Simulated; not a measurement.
**Ga₈Sb₈PH₃: geometry relaxation (part 1 of 3)**

The run: geometry relaxation of Ga₈Sb₈PH₃ (slab, 20 atoms in the cell). Method and program: DFT PBE+D3(BJ), scalar-relativistic, plane waves, PAW, no spin polarisation.

The structure derives from an entry of the Crystallography Open Database. The input holds or restrains some coordinates. Forces given for the steps count only the free coordinates. It belongs to a series of runs on one base structure; here: 1 PH3 a cell, flat, over a hollow Sb-Ga site. Figures and captions count atoms from 1; the log counts them from 0 in places.

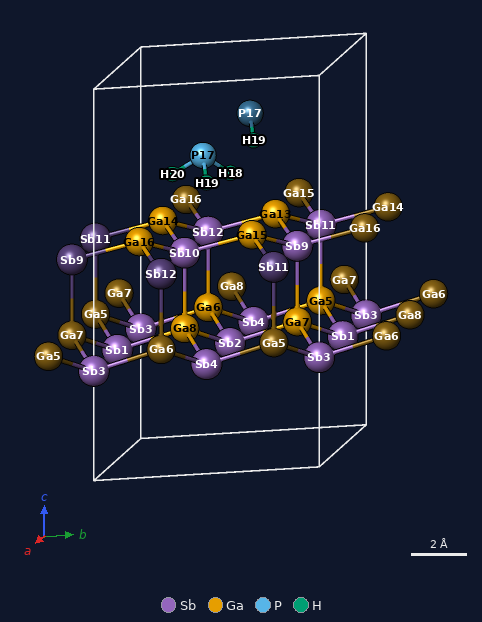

**Figure 1.** The input geometry (ball-and-stick view of the cell of the calculation, with the vacuum cut short, seen slightly off an axis; neighbours outside the cell are drawn fainter; atoms are numbered from 1 in the order of the input). An atom can appear more than once, as a periodic image.

Input file
```yaml
crystal:
  lattice:
    - [8.6680824697, 0.0, 0.0]
    - [-4.3340412349, 7.5067796209, 0.0]
    - [0.0, 0.0, 23.2046123123]
  atoms:
    - { symbol: Sb, position: [0.5, 0.0, 0.3447590458] }
    - { symbol: Sb, position: [0.5, 0.5, 0.3447590458] }
    - { symbol: Sb, position: [0.0, 0.0, 0.3447590458] }
    - { symbol: Sb, position: [0.0, 0.5, 0.3447590458] }
    - { symbol: Ga, position: [0.1666666667, 0.8333333333, 0.382884331] }
    - { symbol: Ga, position: [0.1666666667, 0.3333333333, 0.382884331] }
    - { symbol: Ga, position: [0.6666666667, 0.8333333333, 0.382884331] }
    - { symbol: Ga, position: [0.6666666667, 0.3333333333, 0.382884331] }
    - { symbol: Sb, position: [0.6666666667, 0.8333333333, 0.5038554934] }
    - { symbol: Sb, position: [0.6666666667, 0.3333333333, 0.5038554934] }
    - { symbol: Sb, position: [0.1666666667, 0.8333333333, 0.5038554934] }
    - { symbol: Sb, position: [0.1666666667, 0.3333333333, 0.5038554934] }
    - { symbol: Ga, position: [0.3333333333, 0.6666666667, 0.5365223505] }
    - { symbol: Ga, position: [0.3333333333, 0.1666666667, 0.5365223505] }
    - { symbol: Ga, position: [0.8333333333, 0.6666666667, 0.5365223505] }
    - { symbol: Ga, position: [0.8333333333, 0.1666666667, 0.5365223505] }
    - { symbol: P, position: [-0.1591763563, 0.4514770714, 0.6684443994] }
    - { symbol: H, position: [-0.2077033174, 0.5621200725, 0.6347786786] }
    - { symbol: H, position: [0.0, 0.5, 0.6347786786] }
    - { symbol: H, position: [-0.2698245841, 0.2922954414, 0.6347786786] }
basis:
  ecutwfc: 420
kpoints:
  mp_grid: { grid: [3, 3, 1] }
hamiltonian:
  xc: pbe
  dispersion: d3bj
scf:
  occupations: { method: gaussian, width: 0.1 }
output:
  forces: true
  eigenvalues: true
  write_density: true
  write_potential: true
  elf: true
  volumetric_format: npy
relax:
  adjacent_minimum: "off"
  f_tol: 0.04
  max_steps: 100
  constraints: [{ sites: [0, 1, 2, 3, 4, 5, 6, 7] }]
efield:
  axis: 3
  dipole_correction: true
  ramp_width: 0.04
```

Hardware: 4 threads of Intel Xeon (Sapphire Rapids), 16 GiB of memory available, shared host.

Command:
```bash
dft run input.yaml --threads 4 --pin off --max-ram 10240MiB --backend cpu --events-out ev --progress --plain --runs-dir out
```

What the program printed
```
Engine: dft, x86_64-unknown-linux-gnu
Pseudopotentials: kind: paw
Pseudopotential: Sb, paw, valence charge 15, recommended cutoff 420 eV (normal), Sb.paw
Pseudopotential: Ga, paw, valence charge 13, recommended cutoff 420 eV (normal), Ga.paw
Pseudopotential: P, paw, valence charge 5, recommended cutoff 420 eV (normal), P.paw
Pseudopotential: H, paw, valence charge 1, recommended cutoff 420 eV (normal), H.paw
Functional definition: PBE
  parameter kappa = 0.804
  parameter beta = 0.06672455060314922
  exchange = pbe_x(kappa = kappa, mu = beta*pi^2/3)
  correlation = pbe_c(beta = beta)
Crystal: 20 atoms, lattice volume = 1509.910 Å³
Basis set: ecut = 420 eV, 29603 PW (Γ), exchange–correlation on 120×120×320 points (8 copies of the dense FFT grid, shifted against one another)
Bands: 140, of which v1, the nominal top of the filled ones, is band 116 counted from 1 (115 counted from 0)
Symmetry: 1 space group operations
Space group: P1 (ITA 1), of the structure as read, at distance tolerance 1.1e-4 Å
k-points: 5 of 9 (time reversal used)
Non-local potential: Sb, projectors of the file, l = 0: 2, l = 1: 2, l = 2: 2, l = 3: 2
Non-local potential: Ga, projectors of the file, l = 0: 2, l = 1: 2, l = 2: 3, l = 3: 1
Non-local potential: P, projectors of the file, l = 0: 2, l = 1: 2, l = 2: 2
Non-local potential: H, projectors of the file, l = 0: 2, l = 1: 1
PAW form: soft (Blöchl's): semilocal exchange-correlation on the pseudo side does not see the compensation charge
PAW one-centre angular grid: Sb, 590 points (default); XC on 64 Gauss nodes
PAW one-centre angular grid: Ga, 590 points (default); XC on 64 Gauss nodes
PAW one-centre angular grid: P, 110 points (default); XC on 64 Gauss nodes
PAW one-centre angular grid: H, 110 points (default); XC on 64 Gauss nodes
Initial density: superposition of atomic densities (neutral atoms: chi_scale 0, normalization atom), corrected by the library's trained network
Initial wavefunctions: pseudopotential atomic-orbital guess
Functional: x = pbe(κ = 0.804, μ = 0.2195149727645171), c = pbe(β = 0.06672455060314922)
SCF iter   1: F=—  HF=-82944.885168 eV  |F-HF|=—  |Δ(HF+E_count)|=         —  Δρ=2.41e-3  dr2=1.65e0  ethr=1.77e-3  p=0.188 e·Å  D=2.26e-2 V/Å  ΔV_dip=-0.52 eV  dr2_dipole=6.67e-1  V_vac-E_F(+/−)=4.32/4.84 eV  ⟨swp⟩=9.6  Hψ=3088  notcnv=0  defer=9
efield: sawtooth ramp at fractional position 0.9866 (placed from the atoms, in the widest stretch of the axis that holds none; the zero of the levels goes with the place), width 0.0400; the density the first Hamiltonian is built on has a dipole p = 0.188 e·Å; the dipole correction subtracts the counter field D = 2.26e-2 V/Å, which shifts the + side's vacuum level by -0.52 eV against the − side's; the planar-averaged density in the ramp window peaks in size at 4.6e-5 e/Å³
preconditioner: auto → Resta (q_TF=auto, 1.997 Å⁻¹)  ε∞=1.8  [insulator: Δε(μ)=0.388 eV  Ē_g=12.968 eV  σ=0.100 eV  W_gap=0.99  n_scr=212 (ndim 8)  ℏωp=11.8 eV  f_vac=0.619  D(μ)=0.12/eV (n_scr^D=0)  ε∞_Penn≈1.8  vacuum switching on, ρ_ref=1.2e-2 e/Å³]
SCF iter   2: F=—  HF=-82947.934367 eV  |F-HF|=—  |Δ(HF+E_count)|=    3.05e0  Δρ=1.42e-2  dr2=6.71e1  ethr=7.12e-4  p=1.177 e·Å  D=1.41e-1 V/Å  ΔV_dip=-3.27 eV  dr2_dipole=2.68e1  V_vac-E_F(+/−)=2.56/5.83 eV  ⟨swp⟩=3.6  Hψ=982  notcnv=0  defer=74  recentre
preconditioner: auto → LDOS  [metal: Δε(μ)=0.008 eV  Ē_g=12.738 eV  σ=0.100 eV  W_gap=0.04  n_scr=212 (ndim 8)  ℏωp=11.8 eV  f_vac=0.619  D(μ)=23.15/eV (n_scr^D=120)  β→1.0]
SCF iter   3: F=—  HF=-82944.794703 eV  |F-HF|=—  |Δ(HF+E_count)|=    3.14e0  Δρ=1.69e-3  dr2=8.42e-1  ethr=7.12e-4  p=0.259 e·Å  D=3.11e-2 V/Å  ΔV_dip=-0.72 eV  dr2_dipole=3.37e-1  V_vac-E_F(+/−)=4.16/4.88 eV  ⟨swp⟩=3.8  Hψ=976  notcnv=0  defer=30
SCF iter   4: F=—  HF=-82944.725241 eV  |F-HF|=—  |Δ(HF+E_count)|=   6.95e-2  Δρ=9.68e-4  dr2=6.40e-2  ethr=3.63e-4  p=0.376 e·Å  D=4.51e-2 V/Å  ΔV_dip=-1.05 eV  dr2_dipole=1.90e-2  V_vac-E_F(+/−)=3.88/4.93 eV  ⟨swp⟩=1.4  Hψ=807  notcnv=0  defer=59
SCF iter   5: F=—  HF=-82944.741858 eV  |F-HF|=—  |Δ(HF+E_count)|=   1.66e-2  Δρ=1.16e-3  dr2=3.20e-1  ethr=2.76e-5  p=0.479 e·Å  D=5.74e-2 V/Å  ΔV_dip=-1.33 eV  dr2_dipole=1.10e-1  V_vac-E_F(+/−)=3.59/4.92 eV  ⟨swp⟩=2.0  Hψ=848  notcnv=0  defer=59
SCF iter   6: F=—  HF=-82944.722987 eV  |F-HF|=—  |Δ(HF+E_count)|=   1.89e-2  Δρ=2.11e-4  dr2=4.03e-3  ethr=2.76e-5  p=0.426 e·Å  D=5.11e-2 V/Å  ΔV_dip=-1.18 eV  dr2_dipole=1.49e-3  V_vac-E_F(+/−)=3.71/4.89 eV  ⟨swp⟩=1.8  Hψ=810  notcnv=0  defer=64
SCF iter   7: F=—  HF=-82944.723196 eV  |F-HF|=—  |Δ(HF+E_count)|=   2.08e-4  Δρ=6.44e-5  dr2=1.16e-4  ethr=1.74e-6  p=0.437 e·Å  D=5.23e-2 V/Å  ΔV_dip=-1.21 eV  dr2_dipole=1.42e-5  V_vac-E_F(+/−)=3.67/4.89 eV  ⟨swp⟩=2.0  Hψ=771  notcnv=0  defer=64
SCF iter   8: F=—  HF=-82944.723205 eV  |F-HF|=—  |Δ(HF+E_count)|=   9.78e-6  Δρ=3.75e-5  dr2=1.30e-4  ethr=5.02e-8  p=0.441 e·Å  D=5.28e-2 V/Å  ΔV_dip=-1.23 eV  dr2_dipole=3.83e-5  V_vac-E_F(+/−)=3.67/4.89 eV  ⟨swp⟩=2.0  Hψ=927  notcnv=0  defer=64
SCF iter   9: F=-82944.723202 eV  HF=-82944.723223 eV  |F-HF|=2.08e-5  |Δ(HF+E_count)|=   1.71e-5  Δρ=1.26e-5  dr2=1.87e-5  ethr=1.72e-8  p=0.440 e·Å  D=5.27e-2 V/Å  ΔV_dip=-1.22 eV  dr2_dipole=6.10e-6  V_vac-E_F(+/−)=3.67/4.89 eV  ⟨swp⟩=22.8  Hψ=7248  notcnv=0
SCF 1 converged in 9 iterations: F = -82944.723202 eV  dr2 = 1.87e-5
  greatest PAW one-centre occupation: 0.995 electrons in one spin orbital (limit 2), on the Sb atom at site 8 (counted from 0), in its partial waves of l = 2
relax step   1: F+E_penalty+E_count = -82944.72320170 eV  Δ(F+E_penalty+E_count) = +0.000e0 eV  max|allowed force component| = 4.272e-1 eV/Å  Δτ_max = 0.0000 Å  (9 SCF iters, dr2 threshold 4.00e-5 eV, accepted)
Initial density: handed on by an earlier stage of this run
Initial wavefunctions: those handed on with the density
iter 1 solved again at ethr=8.61e-5 eV; its pass at ethr=3.10e-3 eV (dr2=2.00e-1 eV) is discarded
SCF iter   1: F=—  HF=-82944.813673 eV  |F-HF|=—  |Δ(HF+E_count)|=         —  Δρ=4.71e-3  dr2=2.14e-1  ethr=8.61e-5  p=0.440 e·Å  D=5.27e-2 V/Å  ΔV_dip=-1.22 eV  dr2_dipole=1.29e-3  V_vac-E_F(+/−)=3.67/4.89 eV  ⟨swp⟩=2.0  Hψ=2334  notcnv=0  defer=65
efield: sawtooth ramp at fractional position 0.9866 (handed on by an earlier solve), width 0.0400; the density the first Hamiltonian is built on has a dipole p = 0.440 e·Å; the dipole correction subtracts the counter field D = 5.27e-2 V/Å, which shifts the + side's vacuum level by -1.22 eV against the − side's; the planar-averaged density in the ramp window peaks in size at 5.0e-6 e/Å³
preconditioner: auto → LDOS  [metal: Δε(μ)=0.019 eV  Ē_g=12.889 eV  σ=0.100 eV  W_gap=0.11  n_scr=212 (ndim 8)  ℏωp=11.8 eV  f_vac=0.619  D(μ)=5.34/eV (n_scr^D=4)  β→1.0]
SCF iter   2: F=—  HF=-82944.788502 eV  |F-HF|=—  |Δ(HF+E_count)|=   2.52e-2  Δρ=1.40e-3  dr2=4.96e-2  ethr=8.61e-5  p=0.426 e·Å  D=5.10e-2 V/Å  ΔV_dip=-1.18 eV  dr2_dipole=1.50e-4  V_vac-E_F(+/−)=3.68/4.87 eV  ⟨swp⟩=3.0  Hψ=1282  notcnv=0  defer=65
SCF iter   3: F=—  HF=-82944.775778 eV  |F-HF|=—  |Δ(HF+E_count)|=   1.27e-2  Δρ=4.98e-4  dr2=7.96e-3  ethr=2.14e-5  p=0.439 e·Å  D=5.27e-2 V/Å  ΔV_dip=-1.22 eV  dr2_dipole=2.88e-4  V_vac-E_F(+/−)=3.68/4.91 eV  ⟨swp⟩=3.0  Hψ=1406  notcnv=0  defer=66
SCF iter   4: F=—  HF=-82944.773879 eV  |F-HF|=—  |Δ(HF+E_count)|=   1.90e-3  Δρ=1.15e-4  dr2=5.28e-4  ethr=3.43e-6  p=0.430 e·Å  D=5.15e-2 V/Å  ΔV_dip=-1.20 eV  dr2_dipole=1.18e-4  V_vac-E_F(+/−)=3.69/4.88 eV  ⟨swp⟩=2.8  Hψ=1219  notcnv=0  defer=66
SCF iter   5: F=—  HF=-82944.773813 eV  |F-HF|=—  |Δ(HF+E_count)|=   6.61e-5  Δρ=2.93e-5  dr2=4.03e-5  ethr=2.28e-7  p=0.434 e·Å  D=5.20e-2 V/Å  ΔV_dip=-1.21 eV  dr2_dipole=9.62e-6  V_vac-E_F(+/−)=3.68/4.89 eV  ⟨swp⟩=2.0  Hψ=827  notcnv=0  defer=66
SCF iter   6: F=-82944.773821 eV  HF=-82944.773820 eV  |F-HF|=1.03e-6  |Δ(HF+E_count)|=   7.00e-6  Δρ=1.27e-5  dr2=3.64e-6  ethr=4.92e-9  p=0.434 e·Å  D=5.20e-2 V/Å  ΔV_dip=-1.21 eV  dr2_dipole=1.98e-7  V_vac-E_F(+/−)=3.68/4.89 eV  ⟨swp⟩=23.0  Hψ=7545  notcnv=0
SCF 2 converged in 6 iterations: F = -82944.773821 eV  dr2 = 3.64e-6
[... from here on the iterations of each SCF are left out, up to the last one ...]
relax step   2: F+E_penalty+E_count = -82944.77382085 eV  Δ(F+E_penalty+E_count) = -5.062e-2 eV  max|allowed force component| = 4.288e-1 eV/Å  Δτ_max = 0.1922 Å  (6 SCF iters, dr2 threshold 1.14e-5 eV, accepted)
efield: sawtooth ramp at fractional position 0.9866 (handed on by an earlier solve), width 0.0400; the density the first Hamiltonian is built on has a dipole p = 0.434 e·Å; the dipole correction subtracts the counter field D = 5.20e-2 V/Å, which shifts the + side's vacuum level by -1.21 eV against the − side's; the planar-averaged density in the ramp window peaks in size at 5.7e-6 e/Å³
preconditioner: auto → LDOS  [metal: Δε(μ)=0.028 eV  Ē_g=12.884 eV  σ=0.100 eV  W_gap=0.15  n_scr=212 (ndim 8)  ℏωp=11.8 eV  f_vac=0.617  D(μ)=5.22/eV (n_scr^D=4)  β→1.0]
SCF 3 converged in 6 iterations: F = -82944.802004 eV  dr2 = 1.18e-6
relax step   3: F+E_penalty+E_count = -82944.80200406 eV  Δ(F+E_penalty+E_count) = -2.818e-2 eV  max|allowed force component| = 2.388e-1 eV/Å  Δτ_max = 0.1360 Å  (6 SCF iters, dr2 threshold 1.15e-5 eV, accepted)
efield: sawtooth ramp at fractional position 0.9866 (handed on by an earlier solve), width 0.0400; the density the first Hamiltonian is built on has a dipole p = 0.426 e·Å; the dipole correction subtracts the counter field D = 5.11e-2 V/Å, which shifts the + side's vacuum level by -1.19 eV against the − side's; the planar-averaged density in the ramp window peaks in size at 5.5e-6 e/Å³
preconditioner: auto → LDOS  [metal: Δε(μ)=0.007 eV  Ē_g=12.889 eV  σ=0.100 eV  W_gap=0.04  n_scr=212 (ndim 8)  ℏωp=11.8 eV  f_vac=0.617  D(μ)=5.32/eV (n_scr^D=4)  β→1.0]
SCF 4 converged in 6 iterations: F = -82944.808035 eV  dr2 = 1.53e-6
relax step   4: F+E_penalty+E_count = -82944.80803507 eV  Δ(F+E_penalty+E_count) = -6.031e-3 eV  max|allowed force component| = 4.261e-1 eV/Å  Δτ_max = 0.1587 Å  (6 SCF iters, dr2 threshold 1.77e-5 eV, accepted)
efield: sawtooth ramp at fractional position 0.9866 (handed on by an earlier solve), width 0.0400; the density the first Hamiltonian is built on has a dipole p = 0.417 e·Å; the dipole correction subtracts the counter field D = 5.00e-2 V/Å, which shifts the + side's vacuum level by -1.16 eV against the − side's; the planar-averaged density in the ramp window peaks in size at 5.0e-6 e/Å³
preconditioner: auto → LDOS  [metal: Δε(μ)=0.044 eV  Ē_g=12.886 eV  σ=0.100 eV  W_gap=0.24  n_scr=212 (ndim 8)  ℏωp=11.8 eV  f_vac=0.617  D(μ)=5.12/eV (n_scr^D=4)  β→1.0]
SCF 5 converged in 5 iterations: F = -82944.817125 eV  dr2 = 5.56e-5
relax step   5: F+E_penalty+E_count = -82944.81712531 eV  Δ(F+E_penalty+E_count) = -9.090e-3 eV  max|allowed force component| = 6.195e-2 eV/Å  Δτ_max = 0.2000 Å  (5 SCF iters, dr2 threshold 5.63e-5 eV, accepted)
efield: sawtooth ramp at fractional position 0.9866 (handed on by an earlier solve), width 0.0400; the density the first Hamiltonian is built on has a dipole p = 0.425 e·Å; the dipole correction subtracts the counter field D = 5.09e-2 V/Å, which shifts the + side's vacuum level by -1.18 eV against the − side's; the planar-averaged density in the ramp window peaks in size at 5.0e-6 e/Å³
preconditioner: auto → LDOS  [metal: Δε(μ)=0.022 eV  Ē_g=12.892 eV  σ=0.100 eV  W_gap=0.12  n_scr=212 (ndim 8)  ℏωp=11.8 eV  f_vac=0.617  D(μ)=5.30/eV (n_scr^D=4)  β→1.0]
SCF 6 converged in 7 iterations: F = -82944.820469 eV  dr2 = 5.06e-8
relax step   6: F+E_penalty+E_count = -82944.82046890 eV  Δ(F+E_penalty+E_count) = -3.344e-3 eV  max|allowed force component| = 7.889e-3 eV/Å  Δτ_max = 0.0898 Å  (7 SCF iters, accepted)
efield: sawtooth ramp at fractional position 0.9866 (handed on by an earlier solve), width 0.0400; the density the first Hamiltonian is built on has a dipole p = 0.425 e·Å; the dipole correction subtracts the counter field D = 5.10e-2 V/Å, which shifts the + side's vacuum level by -1.18 eV against the − side's; the planar-averaged density in the ramp window peaks in size at 4.7e-6 e/Å³
preconditioner: auto → LDOS  [metal: Δε(μ)=0.019 eV  Ē_g=12.881 eV  σ=0.100 eV  W_gap=0.11  n_scr=212 (ndim 8)  ℏωp=11.8 eV  f_vac=0.617  D(μ)=5.34/eV (n_scr^D=4)  β→1.0]
SCF 7 converged in 9 iterations: F = -82944.819770 eV  dr2 = 4.81e-9
relax step   7: F+E_penalty+E_count = -82944.81976987 eV  Δ(F+E_penalty+E_count) = +6.990e-4 eV  max|allowed force component| = 2.457e-1 eV/Å  Δτ_max = 0.1968 Å  (9 SCF iters, rejected (line search))
efield: sawtooth ramp at fractional position 0.9866 (handed on by an earlier solve), width 0.0400; the density the first Hamiltonian is built on has a dipole p = 0.429 e·Å; the dipole correction subtracts the counter field D = 5.15e-2 V/Å, which shifts the + side's vacuum level by -1.19 eV against the − side's; the planar-averaged density in the ramp window peaks in size at 4.9e-6 e/Å³
preconditioner: auto → LDOS  [metal: Δε(μ)=0.029 eV  Ē_g=12.886 eV  σ=0.100 eV  W_gap=0.16  n_scr=212 (ndim 8)  ℏωp=11.8 eV  f_vac=0.617  D(μ)=5.21/eV (n_scr^D=4)  β→1.0]
SCF 8 converged in 7 iterations: F = -82944.822284 eV  dr2 = 8.08e-8
relax step   8: F+E_penalty+E_count = -82944.82228362 eV  Δ(F+E_penalty+E_count) = -1.815e-3 eV  max|allowed force component| = 1.287e-2 eV/Å  Δτ_max = 0.0960 Å  (7 SCF iters, accepted)
efield: sawtooth ramp at fractional position 0.9866 (handed on by an earlier solve), width 0.0400; the density the first Hamiltonian is built on has a dipole p = 0.426 e·Å; the dipole correction subtracts the counter field D = 5.10e-2 V/Å, which shifts the + side's vacuum level by -1.18 eV against the − side's; the planar-averaged density in the ramp window peaks in size at 4.6e-6 e/Å³
preconditioner: auto → LDOS  [metal: Δε(μ)=0.026 eV  Ē_g=12.890 eV  σ=0.100 eV  W_gap=0.15  n_scr=212 (ndim 8)  ℏωp=11.8 eV  f_vac=0.617  D(μ)=5.27/eV (n_scr^D=4)  β→1.0]
SCF 9 converged in 7 iterations: F = -82944.823760 eV  dr2 = 3.14e-8
relax step   9: F+E_penalty+E_count = -82944.82376015 eV  Δ(F+E_penalty+E_count) = -1.477e-3 eV  max|allowed force component| = 2.262e-2 eV/Å  Δτ_max = 0.0987 Å  (7 SCF iters, accepted)
```

Cost: the PBE+D3(BJ) relaxation behind this (20 atoms in its input) took 5.1 min of wall time on 4 threads of Intel Xeon Platinum 8488C (Sapphire Rapids). The machine was shared, so the time is rough. The program was a development build.
